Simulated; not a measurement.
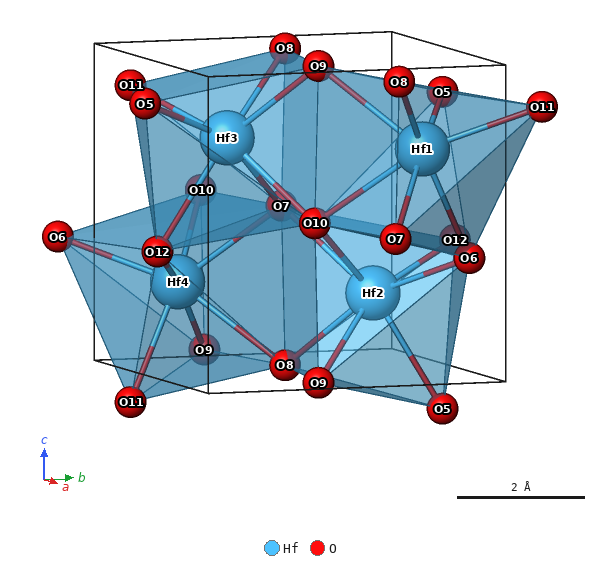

Fig. 1: The input geometry of the first run (polyhedral view of the cell of the calculation, seen slightly off an axis; polyhedra are completed across the faces of the cell; atoms are numbered from 1 in the order of the input).

## Two runs on HfO$_{2}$

System: HfO$_{2}$ (Pca2₁, 12 atoms in the cell).
Method of the first run: Kohn-Sham DFT of a periodic cell, PBE, built-in PAW, no spin polarisation.

The structure derives from a Materials Project entry. Text and figures count atoms from 1; the logs count them from 0 in places.

Input, the first run:
```yaml
crystal:
  lattice:
    - [5.21946336, 0.0, 0.0]
    - [0.0, 5.00476369, 0.0]
    - [0.0, 0.0, 5.03268505]
  atoms:
    - { symbol: Hf, position: [0.966994, 0.73252082, 0.74144035] }
    - { symbol: Hf, position: [0.533006, 0.73252082, 0.24144035] }
    - { symbol: Hf, position: [0.466994, 0.26747918, 0.74144035] }
    - { symbol: Hf, position: [0.033006, 0.26747918, 0.24144035] }
    - { symbol: O, position: [0.63212745, 0.9286454, 0.87926726] }
    - { symbol: O, position: [0.86787255, 0.9286454, 0.37926726] }
    - { symbol: O, position: [0.23394852, 0.53988305, 0.49229239] }
    - { symbol: O, position: [0.26605148, 0.53988305, 0.99229239] }
    - { symbol: O, position: [0.76605148, 0.46011695, 0.99229239] }
    - { symbol: O, position: [0.73394852, 0.46011695, 0.49229239] }
    - { symbol: O, position: [0.13212745, 0.0713546, 0.87926726] }
    - { symbol: O, position: [0.36787255, 0.0713546, 0.37926726] }
hamiltonian:
  xc: pbe
  pseudopotentials: { kind: paw }
kpoints:
  mp_grid: { grid: [5, 6, 5] }
scf:
  occupations: { method: fermi_dirac, width: 0.05 }
output:
  forces: true
  stress: true
  eigenvalues: true
```

Command:
```bash
dft run input.yaml --threads 4 --pin off --max-ram 11264MiB --backend cpu --events-out ev --progress --plain --runs-dir out
```

Hardware: 4 threads of Arm Neoverse V2, 24 GiB of memory available, shared host.

Output, shortened to warnings, some set-up lines, iterations and results (the first run):
```
Basis set: ecut = 420 eV, 2577 PW (Γ), exchange–correlation on 72×72×72 points (8 copies of the dense FFT grid, shifted against one another)
Symmetry: 4 space group operations
k-points: 36 of 150 (time reversal used)
Initial density: superposition of atomic densities (neutral atoms: chi_scale 0, normalization atom), corrected by the library's trained network
[...]
SCF iter   1: F=—  HF=-67446.243900 eV  |F-HF|=—  |Δ(HF+E_count)|=         —  Δρ=3.55e-3  dr2=1.16e-2  ethr=1.77e-3  ⟨swp⟩=5.4  Hψ=10335  notcnv=0  defer=99
SCF iter   2: F=—  HF=-67446.243767 eV  |F-HF|=—  |Δ(HF+E_count)|=   1.33e-4  Δρ=1.68e-3  dr2=1.50e-3  ethr=7.66e-6  ⟨swp⟩=2.0  Hψ=5976  notcnv=0  defer=122
SCF iter   3: F=—  HF=-67446.244334 eV  |F-HF|=—  |Δ(HF+E_count)|=   5.66e-4  Δρ=7.84e-4  dr2=4.71e-4  ethr=9.87e-7  ⟨swp⟩=2.1  Hψ=3926  notcnv=0  defer=8
SCF iter   4: F=—  HF=-67446.244582 eV  |F-HF|=—  |Δ(HF+E_count)|=   2.48e-4  Δρ=1.36e-4  dr2=2.77e-5  ethr=3.10e-7  ⟨swp⟩=2.0  Hψ=5146  notcnv=0  defer=8
SCF iter   5: F=—  HF=-67446.244846 eV  |F-HF|=—  |Δ(HF+E_count)|=   2.64e-4  Δρ=8.47e-5  dr2=7.58e-6  ethr=1.82e-8  ⟨swp⟩=2.0  Hψ=5696  notcnv=0  defer=8
SCF iter   6: F=—  HF=-67446.244844 eV  |F-HF|=—  |Δ(HF+E_count)|=   1.85e-6  Δρ=3.19e-5  dr2=1.37e-6  ethr=4.98e-9  ⟨swp⟩=2.0  Hψ=4760  notcnv=0  defer=8
SCF iter   7: F=—  HF=-67446.244844 eV  |F-HF|=—  |Δ(HF+E_count)|=   4.42e-7  Δρ=8.99e-6  dr2=1.08e-7  ethr=8.99e-10  ⟨swp⟩=2.0  Hψ=5124  notcnv=0  defer=8
SCF iter   8: F=-67446.244844 eV  HF=-67446.244844 eV  |F-HF|=4.98e-9  |Δ(HF+E_count)|=   2.01e-8  Δρ=3.20e-6  dr2=1.32e-8  ethr=6.58e-11  ⟨swp⟩=8.4  Hψ=13009  notcnv=0
SCF 1 converged in 8 iterations: F = -67446.244844 eV  dr2 = 1.32e-8
SCF converged after 8 iterations
Free energy (F): -67446.244844 eV
Harris-Foulkes:  -67446.244844 eV  (|F-HF|=4.98e-9)
Internal energy: -67446.244844 eV  (E = F + TS)
E sigma→0 (E₀):  -67446.244844 eV
Fermi energy:    17.456031 eV
--- Per-component energies (eV) ---
  E_band       = 178.533123
  E_kinetic    = 3097.861135
  E_local      = -23356.260827  (includes V_loc(G=0)·N_el)
  E_nonlocal   = -4586.472532
  E_hartree    = 10717.973365
  E_xc         = -1793.916996
  E_vxc        = -1822.956263  (∫ρ·V_xc dr)
  E_paw        = -28975.854602  (= ΣΔE_a)
  E_vpaw       = 5410.402040  (= ΣTr[D̂ρ^β])
  E_aug_tail   = 0.019849  (compensation charges beyond the density's cutoff)
  E_ewald      = -22549.594236
  E_smearing   = -0.000000  (= −TS)
  E_closure    = -0.000000  (closes the sum)
  Σ components = -67446.244844   (vs F -67446.244844, Δ=0.00e0)
--- Forces (eV/Å), atoms counted from 1 ---
  atom   1  Hf     0.05242426    -0.02691721     0.08950070
  atom   2  Hf    -0.05242426    -0.02691721     0.08950070
  atom   3  Hf     0.05242426     0.02691721     0.08950070
  atom   4  Hf    -0.05242426     0.02691721     0.08950070
  atom   5  O     -0.02969780    -0.03399173    -0.01108548
  atom   6  O      0.02969780    -0.03399173    -0.01108548
  atom   7  O      0.03439413     0.07911244    -0.07841219
  atom   8  O     -0.03439413     0.07911244    -0.07841219
  atom   9  O     -0.03439413    -0.07911244    -0.07841219
  atom  10  O      0.03439413    -0.07911244    -0.07841219
  atom  11  O     -0.02969780     0.03399173    -0.01108548
  atom  12  O      0.02969780     0.03399173    -0.01108548
  max |Σ_I F_I| component: 1.21e-5 eV/Å
--- Stress (GPa, compression-positive) ---
        9.831258       0.000000       0.000000
        0.000000       9.930009       0.000000
        0.000000       0.000000       9.508918
  P = ⅓ Tr σ = 9.7567 GPa (97.567 kbar)
```

The input of the second run differs as follows (lines with − go, lines with + come):
```diff
-    - [5.21946336, 0.0, 0.0]
-    - [0.0, 5.00476369, 0.0]
-    - [0.0, 0.0, 5.03268505]
+    - [5.148921424, 0.0, 0.0]
+    - [0.0, 4.9371234566, 0.0]
+    - [0.0, 0.0, 4.9646674546]
```

Predict how the results change.

With the same functional and potentials, the second run lies 43.1 meV per atom higher. The gap on the mesh goes from 4.48 to 4.62 eV. The pressure goes from 9.76 to 22.22 GPa. The largest force goes from 0.117 to 0.279 eV/Å. The volume per atom goes from 10.96 to 10.52 Å³. The cell is scaled evenly with the atoms at fixed fractional positions, so −ΔP/Δ ln V estimates the bulk modulus midway between the two volumes: about 310 GPa. The SCF takes 7 iterations against 8. The plane waves at Γ go from 2577 to 2477.

Output, shortened to warnings, some set-up lines, iterations and results (the second run):
```
Basis set: ecut = 420 eV, 2477 PW (Γ), exchange–correlation on 72×72×72 points (8 copies of the dense FFT grid, shifted against one another)
Symmetry: 4 space group operations
k-points: 36 of 150 (time reversal used)
Initial density: superposition of atomic densities (neutral atoms: chi_scale 0, normalization atom), corrected by the library's trained network
[...]
SCF iter   1: F=—  HF=-67445.726793 eV  |F-HF|=—  |Δ(HF+E_count)|=         —  Δρ=3.67e-3  dr2=1.05e-2  ethr=1.77e-3  ⟨swp⟩=5.5  Hψ=10363  notcnv=0  defer=99
SCF iter   2: F=—  HF=-67445.726139 eV  |F-HF|=—  |Δ(HF+E_count)|=   6.54e-4  Δρ=1.78e-3  dr2=1.56e-3  ethr=6.91e-6  ⟨swp⟩=2.0  Hψ=5976  notcnv=0  defer=120
SCF iter   3: F=—  HF=-67445.726747 eV  |F-HF|=—  |Δ(HF+E_count)|=   6.08e-4  Δρ=7.51e-4  dr2=4.24e-4  ethr=1.03e-6  ⟨swp⟩=2.0  Hψ=3843  notcnv=0  defer=7
SCF iter   4: F=—  HF=-67445.726954 eV  |F-HF|=—  |Δ(HF+E_count)|=   2.08e-4  Δρ=1.39e-4  dr2=2.44e-5  ethr=2.79e-7  ⟨swp⟩=2.0  Hψ=5080  notcnv=0  defer=7
SCF iter   5: F=—  HF=-67445.727190 eV  |F-HF|=—  |Δ(HF+E_count)|=   2.35e-4  Δρ=8.20e-5  dr2=6.68e-6  ethr=1.61e-8  ⟨swp⟩=2.0  Hψ=5700  notcnv=0  defer=7
SCF iter   6: F=—  HF=-67445.727187 eV  |F-HF|=—  |Δ(HF+E_count)|=   2.73e-6  Δρ=2.66e-5  dr2=7.25e-7  ethr=4.40e-9  ⟨swp⟩=2.0  Hψ=5692  notcnv=0  defer=7
SCF iter   7: F=-67445.727187 eV  HF=-67445.727187 eV  |F-HF|=1.18e-8  |Δ(HF+E_count)|=   4.32e-7  Δρ=7.03e-6  dr2=4.59e-8  ethr=6.58e-11  ⟨swp⟩=7.8  Hψ=14989  notcnv=0
SCF 1 converged in 7 iterations: F = -67445.727187 eV  dr2 = 4.59e-8
SCF converged after 7 iterations
Free energy (F): -67445.727187 eV
Harris-Foulkes:  -67445.727187 eV  (|F-HF|=1.18e-8)
Internal energy: -67445.727187 eV  (E = F + TS)
E sigma→0 (E₀):  -67445.727187 eV
Fermi energy:    18.322689 eV
--- Per-component energies (eV) ---
  E_band       = 315.160943
  E_kinetic    = 3114.365896
  E_local      = -22889.419146  (includes V_loc(G=0)·N_el)
  E_nonlocal   = -4583.841741
  E_hartree    = 10550.052857
  E_xc         = -1798.316608
  E_vxc        = -1828.852685  (∫ρ·V_xc dr)
  E_paw        = -28980.057222  (= ΣΔE_a)
  E_vpaw       = 5402.774971  (= ΣTr[D̂ρ^β])
  E_aug_tail   = 0.019954  (compensation charges beyond the density's cutoff)
  E_ewald      = -22858.531177
  E_smearing   = -0.000000  (= −TS)
  E_closure    = -0.000000  (closes the sum)
  Σ components = -67445.727187   (vs F -67445.727187, Δ=0.00e0)
--- Forces (eV/Å), atoms counted from 1 ---
  atom   1  Hf     0.14469072    -0.15535156     0.17037535
  atom   2  Hf    -0.14469072    -0.15535156     0.17037535
  atom   3  Hf     0.14469072     0.15535156     0.17037535
  atom   4  Hf    -0.14469072     0.15535156     0.17037535
  atom   5  O     -0.05885812    -0.11278271    -0.04014119
  atom   6  O      0.05885812    -0.11278271    -0.04014119
  atom   7  O      0.12696161     0.21095662    -0.13022036
  atom   8  O     -0.12696161     0.21095662    -0.13022036
  atom   9  O     -0.12696161    -0.21095662    -0.13022036
  atom  10  O      0.12696161    -0.21095662    -0.13022036
  atom  11  O     -0.05885812     0.11278271    -0.04014119
  atom  12  O      0.05885812     0.11278271    -0.04014119
  max |Σ_I F_I| component: 5.52e-5 eV/Å
--- Stress (GPa, compression-positive) ---
       22.270273       0.000000       0.000000
        0.000000      22.909996       0.000000
        0.000000       0.000000      21.487877
  P = ⅓ Tr σ = 22.2227 GPa (222.227 kbar)
```

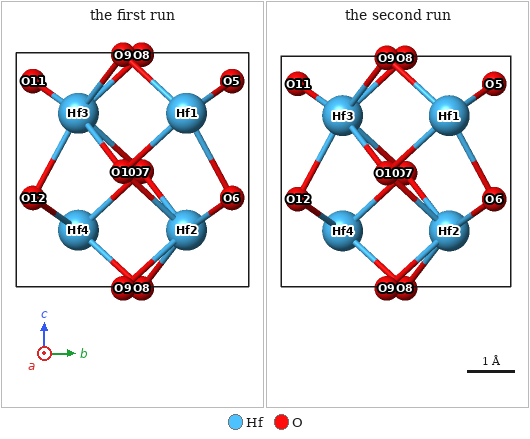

Fig. 2: The two input geometries at one scale (ball-and-stick view of the cell of the calculation, along the a axis). The atoms keep their places relative to the cell (all moves are under 0.005 Å). The drawn cell changes as follows: a 5.219 → 5.149 Å (−1.4 %), b 5.005 → 4.937 Å (−1.4 %), c 5.033 → 4.965 Å (−1.4 %); the volume changes by −4.0 %. Among the contacts that change: Hf1–O8 2.227 → 2.197 Å, Hf1–O10 2.216 → 2.186 Å, Hf1–O6 2.134 → 2.105 Å, Hf1–O9 2.134 → 2.105 Å.

The two runs side by side:

```csv
quantity,the first run,the second run
outcome,converged,converged
free energy per atom (eV),−5620.5204,−5620.4773
gap on the mesh (eV),4.48,4.62
pressure (GPa),9.76,22.22
volume per atom (Å³),10.96,10.52
largest force (eV/Å),0.117,0.279
SCF iterations,8,7
irreducible k-points,36,36
plane waves at Γ,2577,2477
wall time (shared host),10 s,9.8 s
```

For both runs: Spin–orbit coupling is left out, which matters for Hf. For the first run: The cell is under a pressure of 9.8 GPa at this level, so it is not at its volume of zero pressure. For the second run: The cell is under a pressure of 22 GPa at this level, so it is not at its volume of zero pressure.
